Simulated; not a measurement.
# CuCl: clusters, part 2 of 4

Aim: for CuCl, find what cutting a small cluster costs and what it does to the gap; the parent structure is relaxed first.

DFT PBE, scalar-relativistic, plane waves, PAW.

**3. Relaxing cell and atoms**

The input, input.yaml:

```yaml
crystal:
  lattice:
    - [3.91, 0.0, 0.0]
    - [-1.955, 3.3861593288, 0.0]
    - [0.0, 0.0, 6.42]
  atoms:
    - { symbol: Cu, position: [0.3333333333, 0.6666666667, 0.0] }
    - { symbol: Cu, position: [0.6666666667, 0.3333333333, 0.5] }
    - { symbol: Cl, position: [0.3333333333, 0.6666666667, 0.385] }
    - { symbol: Cl, position: [0.6666666667, 0.3333333333, 0.885] }
basis:
  ecutwfc: 420
kpoints:
  mp_grid: { grid: [12, 12, 6] }
hamiltonian:
  xc: pbe
scf:
  occupations: { method: gaussian, width: 0.02 }
output:
  forces: true
  stress: true
  eigenvalues: true
  write_density: true
  write_potential: true
  elf: true
  volumetric_format: npy
relax:
  adjacent_minimum: "off"
  f_tol: 0.005
  max_steps: 80
  cell: { stress_tol: 0.05 }
```

Launch:

```console
$ dft run input.yaml --threads 4 --pin off --max-ram 11264MiB --backend cpu --events-out ev --progress --plain --runs-dir out
```

Standard output:

```text
Warning: RAYON_NUM_THREADS=4 ignored (pool sized by the plan → 4); use --threads N
Engine: dft, x86_64-unknown-linux-gnu
Pseudopotentials: kind: paw
Pseudopotential: Cu, paw, valence charge 19, recommended cutoff 420 eV (normal), Cu.paw
Pseudopotential: Cl, paw, valence charge 7, recommended cutoff 420 eV (normal), Cl.paw
Functional definition: PBE
  parameter kappa = 0.804
  parameter beta = 0.06672455060314922
  exchange = pbe_x(kappa = kappa, mu = beta*pi^2/3)
  correlation = pbe_c(beta = beta)
Crystal: 4 atoms, lattice volume = 85.000 Å³
Basis set: ecut = 420 eV, 1689 PW (Γ), exchange–correlation on 54×54×90 points (8 copies of the dense FFT grid, shifted against one another)
Bands: 32, of which v1, the nominal top of the filled ones, is band 26 counted from 1 (25 counted from 0)
Symmetry: 12 space group operations
Space group: P63mc (ITA 186), of the structure as read, at distance tolerance 4.4e-5 Å
k-points: 76 of 864 (time reversal used)
Non-local potential: Cu, projectors of the file, l = 0: 3, l = 1: 2, l = 2: 3, l = 3: 1
Non-local potential: Cl, projectors of the file, l = 0: 2, l = 1: 2, l = 2: 2
PAW form: soft (Blöchl's): semilocal exchange-correlation on the pseudo side does not see the compensation charge
PAW one-centre angular grid: Cu, 590 points (default); XC on 64 Gauss nodes
PAW one-centre angular grid: Cl, 110 points (default); XC on 64 Gauss nodes
Initial density: superposition of atomic densities (neutral atoms: chi_scale 0, normalization atom), corrected by the library's trained network
Initial wavefunctions: pseudopotential atomic-orbital guess
Functional: x = pbe(κ = 0.804, μ = 0.2195149727645171), c = pbe(β = 0.06672455060314922)
SCF iter   1: F=—  HF=-15410.807083 eV  |F-HF|=—  |Δ(HF+E_count)|=         —  Δρ=1.52e-3  dr2=1.20e-3  ethr=1.77e-3  ⟨swp⟩=6.5  Hψ=10425  notcnv=0
preconditioner: auto → Resta (q_TF=auto, 2.514 Å⁻¹)  ε∞=7.7  [insulator: Δε(μ)=0.455 eV  Ē_g=9.313 eV  σ=0.020 eV  W_gap=1.00  n_scr=22 (ndim 8)  ℏωp=24.2 eV  f_vac=0.165  D(μ)=0.00/eV (n_scr^D=0)  ε∞_Penn≈7.7]
SCF iter   2: F=—  HF=-15410.807646 eV  |F-HF|=—  |Δ(HF+E_count)|=   5.63e-4  Δρ=9.96e-4  dr2=4.70e-4  ethr=2.30e-6  ⟨swp⟩=3.2  Hψ=6127  notcnv=0  defer=147
SCF iter   3: F=—  HF=-15410.807484 eV  |F-HF|=—  |Δ(HF+E_count)|=   1.62e-4  Δρ=3.75e-4  dr2=1.13e-4  ethr=9.05e-7  ⟨swp⟩=2.8  Hψ=4223  notcnv=0  defer=147
SCF iter   4: F=—  HF=-15410.807508 eV  |F-HF|=—  |Δ(HF+E_count)|=   2.40e-5  Δρ=1.22e-4  dr2=1.87e-5  ethr=2.17e-7  ⟨swp⟩=2.4  Hψ=3314  notcnv=0  defer=147
SCF iter   5: F=—  HF=-15410.807523 eV  |F-HF|=—  |Δ(HF+E_count)|=   1.49e-5  Δρ=5.22e-5  dr2=3.35e-6  ethr=3.60e-8  ⟨swp⟩=2.0  Hψ=3442  notcnv=0  defer=147
SCF iter   6: F=—  HF=-15410.807526 eV  |F-HF|=—  |Δ(HF+E_count)|=   3.02e-6  Δρ=1.67e-5  dr2=2.41e-7  ethr=6.45e-9  ⟨swp⟩=2.0  Hψ=3428  notcnv=0  defer=147
SCF iter   7: F=-15410.807526 eV  HF=-15410.807526 eV  |F-HF|=1.94e-8  |Δ(HF+E_count)|=   2.71e-7  Δρ=5.58e-6  dr2=2.60e-8  ethr=1.92e-10  ⟨swp⟩=11.9  Hψ=17939  notcnv=0
SCF 1 converged in 7 iterations: F = -15410.807526 eV  dr2 = 2.60e-8
relax step   1: F+E_penalty+E_count = -15410.80752594 eV  Δ(F+E_penalty+E_count) = +0.000e0 eV  max|allowed force component| = 4.412e-2 eV/Å  Δτ_max = 0.0000 Å  P = -2.435 GPa  Ω = 85.000 Å³  (7 SCF iters, dr2 threshold 1.00e-7 eV, accepted)
Crystal: 4 atoms, lattice volume = 82.887 Å³
Basis set: ecut = 420 eV, 1653 PW (Γ), exchange–correlation on 54×54×90 points (8 copies of the dense FFT grid, shifted against one another)
Initial density: handed on by an earlier stage of this run
Initial wavefunctions: those handed on with the density
iter 1 solved again at ethr=1.29e-6 eV; its pass at ethr=3.10e-3 eV (dr2=6.72e-4 eV) is discarded
SCF iter   1: F=—  HF=-15410.835527 eV  |F-HF|=—  |Δ(HF+E_count)|=         —  Δρ=1.19e-3  dr2=6.94e-4  ethr=1.29e-6  ⟨swp⟩=2.6  Hψ=12918  notcnv=0
preconditioner: auto → Resta (q_TF=auto, 2.524 Å⁻¹)  ε∞=7.7  [insulator: Δε(μ)=0.478 eV  Ē_g=9.424 eV  σ=0.020 eV  W_gap=1.00  n_scr=22 (ndim 8)  ℏωp=24.5 eV  f_vac=0.154  D(μ)=0.00/eV (n_scr^D=0)  ε∞_Penn≈7.7]
SCF iter   2: F=—  HF=-15410.835404 eV  |F-HF|=—  |Δ(HF+E_count)|=   1.23e-4  Δρ=4.73e-4  dr2=2.04e-4  ethr=1.29e-6  ⟨swp⟩=2.7  Hψ=3650  notcnv=0
SCF iter   3: F=—  HF=-15410.835438 eV  |F-HF|=—  |Δ(HF+E_count)|=   3.40e-5  Δρ=8.71e-4  dr2=3.03e-4  ethr=3.92e-7  ⟨swp⟩=2.4  Hψ=4163  notcnv=0
SCF iter   4: F=—  HF=-15410.835362 eV  |F-HF|=—  |Δ(HF+E_count)|=   7.54e-5  Δρ=7.12e-5  dr2=6.55e-6  ethr=3.92e-7  ⟨swp⟩=2.7  Hψ=4329  notcnv=0
SCF iter   5: F=—  HF=-15410.835367 eV  |F-HF|=—  |Δ(HF+E_count)|=   4.64e-6  Δρ=3.58e-5  dr2=1.27e-6  ethr=1.26e-8  ⟨swp⟩=2.4  Hψ=3477  notcnv=0
SCF iter   6: F=-15410.835368 eV  HF=-15410.835368 eV  |F-HF|=6.57e-8  |Δ(HF+E_count)|=   1.42e-6  Δρ=4.75e-6  dr2=2.27e-8  ethr=7.69e-10  ⟨swp⟩=10.1  Hψ=17343  notcnv=0
SCF 2 converged in 6 iterations: F = -15410.835368 eV  dr2 = 2.27e-8
relax step   2: F+E_penalty+E_count = -15410.83536848 eV  Δ(F+E_penalty+E_count) = -2.784e-2 eV  max|allowed force component| = 5.994e-2 eV/Å  Δτ_max = 0.0014 Å  P = -1.522 GPa  Ω = 82.887 Å³  energy of the carried Pulay correction = +6.838e-4 eV  (6 SCF iters, dr2 threshold 4.00e-7 eV, accepted)
Crystal: 4 atoms, lattice volume = 79.338 Å³
Basis set: ecut = 420 eV, 1545 PW (Γ), exchange–correlation on 54×54×90 points (8 copies of the dense FFT grid, shifted against one another)
iter 1 solved again at ethr=4.81e-6 eV; its pass at ethr=3.10e-3 eV (dr2=2.50e-3 eV) is discarded
SCF iter   1: F=—  HF=-15410.854007 eV  |F-HF|=—  |Δ(HF+E_count)|=         —  Δρ=2.47e-3  dr2=2.64e-3  ethr=4.81e-6  ⟨swp⟩=2.2  Hψ=13121  notcnv=0
preconditioner: auto → Resta (q_TF=auto, 2.543 Å⁻¹)  ε∞=7.7  [insulator: Δε(μ)=0.550 eV  Ē_g=9.639 eV  σ=0.020 eV  W_gap=1.00  n_scr=22 (ndim 8)  ℏωp=25.0 eV  f_vac=0.137  D(μ)=0.00/eV (n_scr^D=0)  ε∞_Penn≈7.7]
SCF iter   2: F=—  HF=-15410.853532 eV  |F-HF|=—  |Δ(HF+E_count)|=   4.75e-4  Δρ=9.72e-4  dr2=7.93e-4  ethr=4.81e-6  ⟨swp⟩=2.0  Hψ=3459  notcnv=0
SCF iter   3: F=—  HF=-15410.853535 eV  |F-HF|=—  |Δ(HF+E_count)|=   3.07e-6  Δρ=1.52e-3  dr2=8.76e-4  ethr=1.52e-6  ⟨swp⟩=2.1  Hψ=4566  notcnv=0
SCF iter   4: F=—  HF=-15410.853337 eV  |F-HF|=—  |Δ(HF+E_count)|=   1.98e-4  Δρ=1.50e-4  dr2=2.47e-5  ethr=1.52e-6  ⟨swp⟩=2.3  Hψ=3609  notcnv=0
SCF iter   5: F=—  HF=-15410.853351 eV  |F-HF|=—  |Δ(HF+E_count)|=   1.38e-5  Δρ=7.21e-5  dr2=4.61e-6  ethr=4.76e-8  ⟨swp⟩=2.4  Hψ=3482  notcnv=0
SCF iter   6: F=-15410.853355 eV  HF=-15410.853355 eV  |F-HF|=2.85e-7  |Δ(HF+E_count)|=   4.06e-6  Δρ=1.25e-5  dr2=9.81e-8  ethr=7.69e-10  ⟨swp⟩=7.3  Hψ=17077  notcnv=0
SCF 3 converged in 6 iterations: F = -15410.853355 eV  dr2 = 9.81e-8
relax step   3: F+E_penalty+E_count = -15410.85335548 eV  Δ(F+E_penalty+E_count) = -1.799e-2 eV  max|allowed force component| = 5.394e-2 eV/Å  Δτ_max = 0.0097 Å  P = +0.367 GPa  Ω = 79.338 Å³  energy of the carried Pulay correction = +1.872e-3 eV  (6 SCF iters, dr2 threshold 4.00e-7 eV, accepted)
Crystal: 4 atoms, lattice volume = 79.718 Å³
iter 1 solved again at ethr=4.41e-6 eV; its pass at ethr=3.10e-3 eV (dr2=2.29e-3 eV) is discarded
SCF iter   1: F=—  HF=-15410.858075 eV  |F-HF|=—  |Δ(HF+E_count)|=         —  Δρ=2.33e-3  dr2=2.29e-3  ethr=4.41e-6  ⟨swp⟩=2.2  Hψ=12246  notcnv=0
preconditioner: auto → Resta (q_TF=auto, 2.541 Å⁻¹)  ε∞=7.7  [insulator: Δε(μ)=0.557 eV  Ē_g=9.623 eV  σ=0.020 eV  W_gap=1.00  n_scr=22 (ndim 8)  ℏωp=25.0 eV  f_vac=0.144  D(μ)=0.00/eV (n_scr^D=0)  ε∞_Penn≈7.7]
SCF iter   2: F=—  HF=-15410.857640 eV  |F-HF|=—  |Δ(HF+E_count)|=   4.34e-4  Δρ=1.25e-3  dr2=7.23e-4  ethr=4.40e-6  ⟨swp⟩=1.1  Hψ=2503  notcnv=0
SCF iter   3: F=—  HF=-15410.857539 eV  |F-HF|=—  |Δ(HF+E_count)|=   1.01e-4  Δρ=8.50e-4  dr2=3.16e-4  ethr=1.39e-6  ⟨swp⟩=2.0  Hψ=4062  notcnv=0
SCF iter   4: F=—  HF=-15410.857436 eV  |F-HF|=—  |Δ(HF+E_count)|=   1.03e-4  Δρ=1.10e-4  dr2=8.87e-6  ethr=6.07e-7  ⟨swp⟩=2.6  Hψ=3976  notcnv=0
SCF iter   5: F=—  HF=-15410.857439 eV  |F-HF|=—  |Δ(HF+E_count)|=   2.73e-6  Δρ=2.82e-5  dr2=1.13e-6  ethr=1.71e-8  ⟨swp⟩=2.2  Hψ=3707  notcnv=0
SCF iter   6: F=-15410.857440 eV  HF=-15410.857440 eV  |F-HF|=1.50e-7  |Δ(HF+E_count)|=   7.81e-7  Δρ=9.94e-6  dr2=9.51e-8  ethr=7.69e-10  ⟨swp⟩=9.9  Hψ=18127  notcnv=0
SCF 4 converged in 6 iterations: F = -15410.857440 eV  dr2 = 9.51e-8
relax step   4: F+E_penalty+E_count = -15410.85743965 eV  Δ(F+E_penalty+E_count) = -4.084e-3 eV  max|allowed force component| = 2.222e-2 eV/Å  Δτ_max = 0.0224 Å  P = +0.085 GPa  Ω = 79.718 Å³  energy of the carried Pulay correction = +1.742e-3 eV  (6 SCF iters, dr2 threshold 4.00e-7 eV, accepted)
Crystal: 4 atoms, lattice volume = 79.809 Å³
Basis set: ecut = 420 eV, 1557 PW (Γ), exchange–correlation on 54×54×90 points (8 copies of the dense FFT grid, shifted against one another)
iter 1 solved again at ethr=2.13e-6 eV; its pass at ethr=3.10e-3 eV (dr2=1.11e-3 eV) is discarded
SCF iter   1: F=—  HF=-15410.858682 eV  |F-HF|=—  |Δ(HF+E_count)|=         —  Δρ=1.61e-3  dr2=1.09e-3  ethr=2.13e-6  ⟨swp⟩=2.1  Hψ=12224  notcnv=0
preconditioner: auto → Resta (q_TF=auto, 2.540 Å⁻¹)  ε∞=7.7  [insulator: Δε(μ)=0.560 eV  Ē_g=9.617 eV  σ=0.020 eV  W_gap=1.00  n_scr=22 (ndim 8)  ℏωp=24.9 eV  f_vac=0.145  D(μ)=0.00/eV (n_scr^D=0)  ε∞_Penn≈7.7]
SCF iter   2: F=—  HF=-15410.858470 eV  |F-HF|=—  |Δ(HF+E_count)|=   2.13e-4  Δρ=8.58e-4  dr2=3.32e-4  ethr=2.09e-6  ⟨swp⟩=1.0  Hψ=2432  notcnv=0
SCF iter   3: F=—  HF=-15410.858378 eV  |F-HF|=—  |Δ(HF+E_count)|=   9.16e-5  Δρ=1.78e-4  dr2=1.75e-5  ethr=6.39e-7  ⟨swp⟩=2.1  Hψ=3769  notcnv=0
SCF iter   4: F=—  HF=-15410.858385 eV  |F-HF|=—  |Δ(HF+E_count)|=   7.03e-6  Δρ=1.61e-4  dr2=1.21e-5  ethr=3.37e-8  ⟨swp⟩=2.0  Hψ=4408  notcnv=0
SCF iter   5: F=—  HF=-15410.858383 eV  |F-HF|=—  |Δ(HF+E_count)|=   2.28e-6  Δρ=5.82e-5  dr2=1.83e-6  ethr=2.33e-8  ⟨swp⟩=2.0  Hψ=3192  notcnv=0
SCF iter   6: F=—  HF=-15410.858383 eV  |F-HF|=—  |Δ(HF+E_count)|=   2.24e-7  Δρ=1.04e-5  dr2=9.19e-8  ethr=3.52e-9  ⟨swp⟩=2.0  Hψ=3393  notcnv=0
SCF iter   7: F=-15410.858383 eV  HF=-15410.858383 eV  |F-HF|=4.94e-9  |Δ(HF+E_count)|=   8.44e-8  Δρ=1.56e-6  dr2=3.33e-9  ethr=1.16e-10  ⟨swp⟩=8.3  Hψ=14995  notcnv=0
SCF 5 converged in 7 iterations: F = -15410.858383 eV  dr2 = 3.33e-9
relax step   5: F+E_penalty+E_count = -15410.85838320 eV  Δ(F+E_penalty+E_count) = -9.435e-4 eV  max|allowed force component| = 2.729e-3 eV/Å  Δτ_max = 0.0152 Å  P = +0.001 GPa  Ω = 79.809 Å³  energy of the carried Pulay correction = +1.711e-3 eV  (7 SCF iters, dr2 threshold 6.01e-8 eV, accepted)
Initial wavefunctions: pseudopotential atomic-orbital guess (no wavefunctions were taken with the density)
iter 1 solved again at ethr=2.09e-7 eV; its pass at ethr=3.10e-3 eV (dr2=1.09e-4 eV) is discarded
SCF iter   1: F=—  HF=-15410.856415 eV  |F-HF|=—  |Δ(HF+E_count)|=         —  Δρ=1.18e-4  dr2=1.99e-6  ethr=2.09e-7  ⟨swp⟩=3.0  Hψ=16246  notcnv=0
preconditioner: auto → Resta (q_TF=auto, 2.540 Å⁻¹)  ε∞=7.7  [insulator: Δε(μ)=0.559 eV  Ē_g=9.618 eV  σ=0.020 eV  W_gap=1.00  n_scr=22 (ndim 8)  ℏωp=24.9 eV  f_vac=0.144  D(μ)=0.00/eV (n_scr^D=0)  ε∞_Penn≈7.7]
SCF iter   2: F=—  HF=-15410.856423 eV  |F-HF|=—  |Δ(HF+E_count)|=   8.04e-6  Δρ=1.93e-4  dr2=1.84e-5  ethr=3.82e-9  ⟨swp⟩=2.0  Hψ=4408  notcnv=0
SCF iter   3: F=—  HF=-15410.856424 eV  |F-HF|=—  |Δ(HF+E_count)|=   4.47e-7  Δρ=9.39e-5  dr2=2.50e-6  ethr=3.82e-9  ⟨swp⟩=2.0  Hψ=4408  notcnv=0
SCF iter   4: F=—  HF=-15410.856422 eV  |F-HF|=—  |Δ(HF+E_count)|=   2.22e-6  Δρ=1.02e-5  dr2=2.16e-8  ethr=3.82e-9  ⟨swp⟩=2.0  Hψ=4408  notcnv=0
SCF iter   5: F=—  HF=-15410.856422 eV  |F-HF|=—  |Δ(HF+E_count)|=   1.32e-7  Δρ=3.19e-6  dr2=1.67e-9  ethr=4.16e-11  ⟨swp⟩=2.0  Hψ=4408  notcnv=0
SCF iter   6: F=—  HF=-15410.856422 eV  |F-HF|=—  |Δ(HF+E_count)|=   3.59e-9  Δρ=4.81e-7  dr2=1.21e-10  ethr=3.20e-12  ⟨swp⟩=2.0  Hψ=3632  notcnv=0
SCF iter   7: F=-15410.856422 eV  HF=-15410.856422 eV  |F-HF|=6.18e-11  |Δ(HF+E_count)|=  2.87e-10  Δρ=1.42e-7  dr2=2.73e-11  ethr=1.00e-12  ⟨swp⟩=6.0  Hψ=10985  notcnv=0
SCF 6 converged in 7 iterations: F = -15410.856422 eV  dr2 = 2.73e-11
relax step   6: F+E_penalty+E_count = -15410.85642182 eV  Δ(F+E_penalty+E_count) = +1.961e-3 eV  max|allowed force component| = 2.786e-3 eV/Å  Δτ_max = 0.0000 Å  P = +0.014 GPa  Ω = 79.809 Å³  stress off target by 3.59e-2 GPa  SCF on the basis re-selected at this cell (its energy is not comparable with the rows above)  (7 SCF iters)
basis re-selected at this cell: Δ(F+E_penalty+E_count) = +1.961e-3 eV, ΔP = +0.013 GPa vs the last step (what re-selecting the basis moved, of the pressure what is left beyond the Pulay correction that the steps carried, after the strain that the cell walked since its last selection, with what the two solves' SCF thresholds leave and, on support functions, any second-order correction that the steps lacked; it is no measure of the basis error at this ecutwfc). This SCF's stress stands 3.59e-2 GPa from its target on what of the cell is left free (relax.cell.stress_tol is 5.00e-2 GPa) and its largest allowed force component is 2.79e-3 eV/Å (relax.f_tol is 5.00e-3 eV/Å): within both
SCF converged after 7 iterations
Free energy (F): -15410.856422 eV
Harris-Foulkes:  -15410.856422 eV  (|F-HF|=6.18e-11)
Internal energy: -15410.856422 eV  (E = F + TS)
E sigma→0 (E₀):  -15410.856422 eV
Fermi energy:    7.565620 eV
--- Per-component energies (eV) ---
  E_band       = -1041.040399
  E_kinetic    = 923.769741
  E_local      = -11771.002671  (includes V_loc(G=0)·N_el)
  E_nonlocal   = 873.685271
  E_hartree    = 5178.355374
  E_xc         = -387.718517
  E_vxc        = -467.741243  (∫ρ·V_xc dr)
  E_paw        = -4676.368769  (= ΣΔE_a)
  E_vpaw       = -956.463329  (= ΣTr[D̂ρ^β])
  E_aug_tail   = 0.000784  (compensation charges beyond the density's cutoff)
  E_ewald      = -5551.577636
  E_smearing   = -0.000000  (= −TS)
  E_closure    = -0.000000  (closes the sum)
  Σ components = -15410.856422   (vs F -15410.856422, Δ=0.00e0)
--- Forces (eV/Å), atoms counted from 1 ---
  atom   1  Cu     0.00000000    -0.00000000     0.00278626
  atom   2  Cu     0.00000000     0.00000000     0.00278626
  atom   3  Cl     0.00000000     0.00000000    -0.00278626
  atom   4  Cl    -0.00000000    -0.00000000    -0.00278626
  max |Σ_I F_I| component: 1.47e-8 eV/Å
--- Stress (GPa, compression-positive) ---
        0.003065       0.000000       0.000000
        0.000000       0.003065       0.000000
        0.000000       0.000000       0.035850
  P = ⅓ Tr σ = 0.0140 GPa (0.140 kbar)
--- Band table (eV; the first three rows and the last of 76) ---
  k-point 0: bands = ["-103.7611", "-103.7610", "-61.1927", "-61.1923", "-61.1891", "-61.1891", "-61.1890", "-61.1890", "-9.7263", "-9.2909", "0.6381", "2.3285", "2.4251", "2.4251", "2.4272", "2.4272", "5.7243", "5.7243", "5.9128", "5.9141", "5.9141", "6.7138", "6.7138", "7.2273", "7.2861", "7.2861", "7.8447", "10.0862", "13.9723", "13.9723", "14.0024", "14.1053"]
  k-point 1: bands = ["-103.7611", "-103.7611", "-61.1927", "-61.1923", "-61.1891", "-61.1891", "-61.1890", "-61.1890", "-9.6990", "-9.3221", "0.7305", "2.1814", "2.4242", "2.4242", "2.4260", "2.4260", "5.7409", "5.7409", "5.9072", "5.9072", "5.9852", "6.7451", "6.7451", "7.0224", "7.2425", "7.2425", "8.2186", "10.0588", "13.7700", "13.8695", "13.9933", "13.9933"]
  k-point 2: bands = ["-103.7611", "-103.7610", "-61.1926", "-61.1924", "-61.1891", "-61.1891", "-61.1890", "-61.1890", "-9.6232", "-9.4059", "0.9927", "1.8165", "2.4224", "2.4224", "2.4235", "2.4235", "5.7842", "5.7842", "5.8825", "5.8825", "6.1813", "6.7338", "6.8375", "6.8375", "7.1266", "7.1266", "8.8987", "9.9223", "13.3427", "13.4005", "14.0830", "14.0830"]
  k-point 75: bands = ["-103.7610", "-103.7610", "-61.1924", "-61.1924", "-61.1893", "-61.1893", "-61.1893", "-61.1893", "-9.1726", "-9.1726", "0.9890", "0.9890", "1.6457", "1.6457", "2.4291", "2.4291", "5.6855", "5.6855", "5.8960", "5.8960", "6.1235", "6.1235", "6.1811", "6.1811", "6.5046", "6.5046", "11.6409", "11.6409", "12.8917", "12.8917", "13.4271", "13.4271"]
--- Relaxed structure (5 steps of the walk, 5 accepted, 1 SCFs on fresh bases) ---
  F+E_penalty+E_count = -15410.85642182 eV   max|allowed force component| = 2.786e-3 eV/Å   (the final SCF, on the basis selected at the relaxed cell)
  cell:  # Å, volume = 79.8087 Å³
    - [3.8207749183392608, -1.9695878591302516e-33, 2.511938139180611e-33]
    - [-1.9103874591696304, 3.308888141424214, -2.4767666182682563e-18]
    - [7.499020159745522e-34, -4.695833877056184e-18, 6.312724695365645]
  atoms:
    - { symbol: Cu, position: [0.33333333333333326, 0.6666666666666665, 0.007590037977208574] }
    - { symbol: Cu, position: [0.6666666666666665, 0.33333333333333326, 0.5075900379772085] }
    - { symbol: Cl, position: [0.33333333333333326, 0.6666666666666665, 0.3774099620227914] }
    - { symbol: Cl, position: [0.6666666666666665, 0.33333333333333326, 0.8774099620227913] }
```

Run time: 28 s. Hardware: 4 threads of Intel Xeon Platinum 8488C (Sapphire Rapids), shared host; peak memory 0.56 GiB.

Relaxation path:

```
step  E - E(step 1) (eV/cell)  largest force component (eV/Å)  pressure (GPa)  volume (Å³)
   1                   0.0000                          0.0441           -2.44        85.00
   2                  -0.0278                          0.0599           -1.52        82.89
   3                  -0.0458                          0.0539            0.37        79.34
   4                  -0.0499                          0.0222            0.09        79.72
   5                  -0.0509                          0.0027            0.00        79.81
   6                  -0.0489                          0.0028            0.01        79.81
```

Step 1 is the start. Step 6 repeats the geometry before it on a plane-wave basis chosen anew for that cell, so its energy need not be comparable with the rows above.

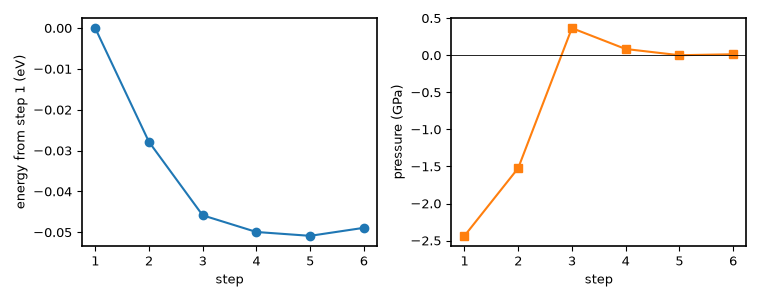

Energy and pressure along the relaxation.

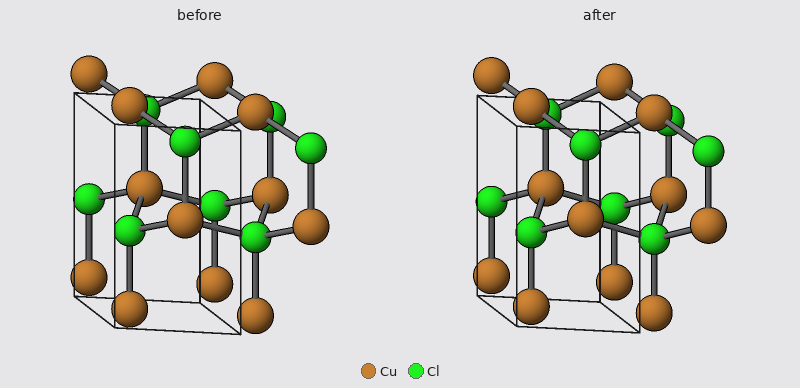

The structure before (left) and after (right) the relaxation, drawn at the same scale.

|  | before | after | change |
| --- | --- | --- | --- |
| a (Å) | 3.910 | 3.821 | -2.3 % |
| b (Å) | 3.910 | 3.821 | -2.3 % |
| c (Å) | 6.420 | 6.313 | -1.7 % |
| volume (Å³/atom) | 21.25 | 19.95 | -6.1 % |
| shortest distance (Å) | 2.375 | 2.335 | -1.7 % |
| space group (0.01 Å) | P6_3mc | P6_3mc | same |

Forces and stress were held to the start's 12 operations: a distortion of lower symmetry was not tested.

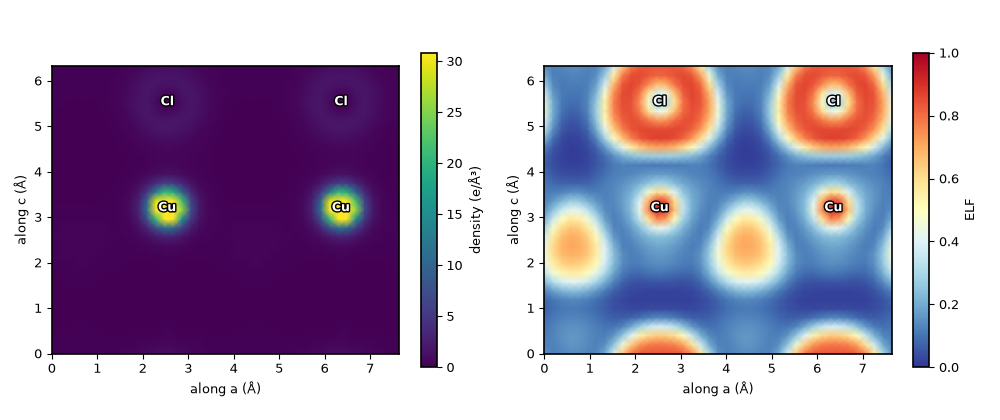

Density (left) and ELF (right) in a lattice plane of the grid's cell (edges 3.82 and 6.31 Å, at 0.333 of the third edge), which holds Cu and Cl. Only atoms in the plane are labelled; the density scale stops at 30.82 e/Å³. Both are smooth fields of the valence electrons: close to the nuclei they are not physical.

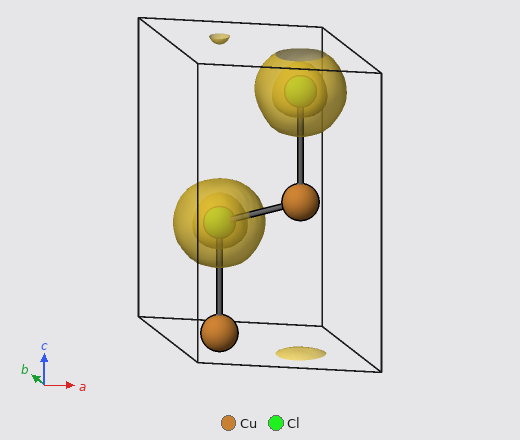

Surface of ELF = 0.82, drawn in one cell.

Maxima of ELF outside the ion cores: 0.88 in the shell around Cl, 0.7 Å from Cl.

(Part 2 of 4 ends here.)
